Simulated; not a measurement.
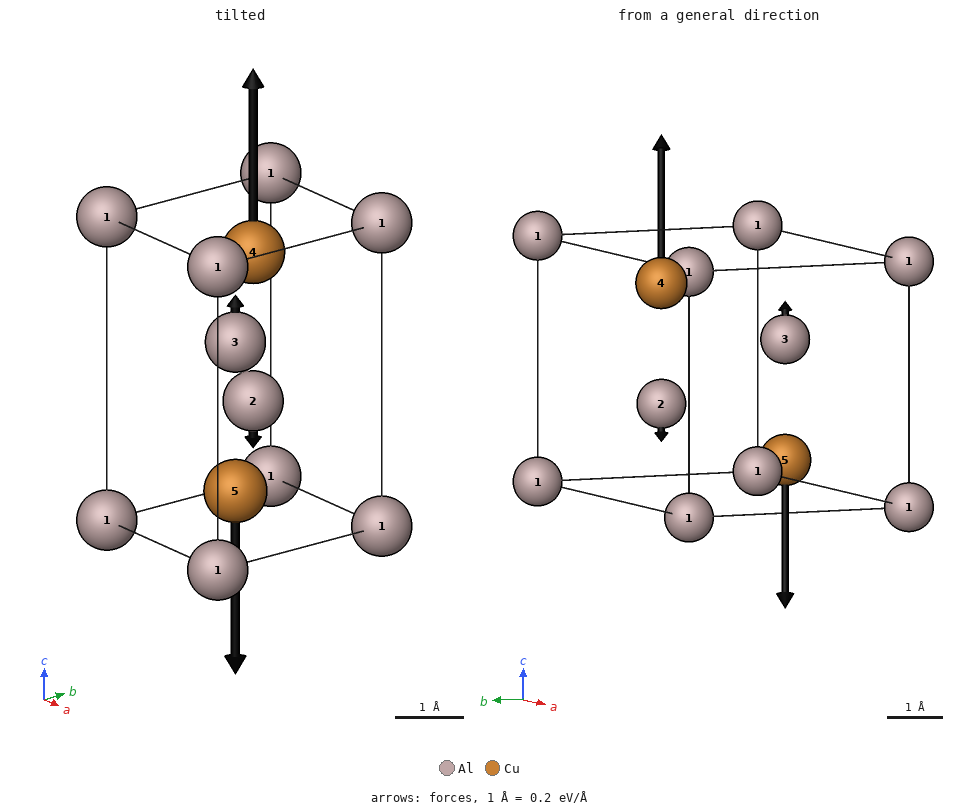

The figure gives a spheres-only picture of the atoms, viewed slightly off an axis and from a general direction. One simulation cell is outlined, and atoms on its boundary appear in each equivalent place. The arrows are the computed forces on the atoms.

System: Al3Cu2. Electronic-structure method: DFT PBEsol, scalar-relativistic, plane waves, PAW. Parameters: a kinetic-energy cutoff of 420 eV, 12×12×10 k-mesh, Gaussian smearing of 0.15 eV, no spin polarisation.

> Would an optimiser stop at this geometry?

No. The atoms still feel forces of up to about 0.47 eV/Å, far above a usual threshold of 0.01 to 0.03 eV/Å.

> Name the atom under the greatest force.

Cu4 and Cu5, about 0.47 eV/Å.

It goes back to a structure listed in the Materials Project. The cell was then strained or its atoms displaced on purpose. It was the input of a calculation with the program.

Cost: the PBEsol single point behind this (5 atoms in its input) took 17 s of wall time on 2 threads of AMD EPYC (Zen 3), with a peak memory of 0.53 GiB. The host was shared, and the program was a development build.
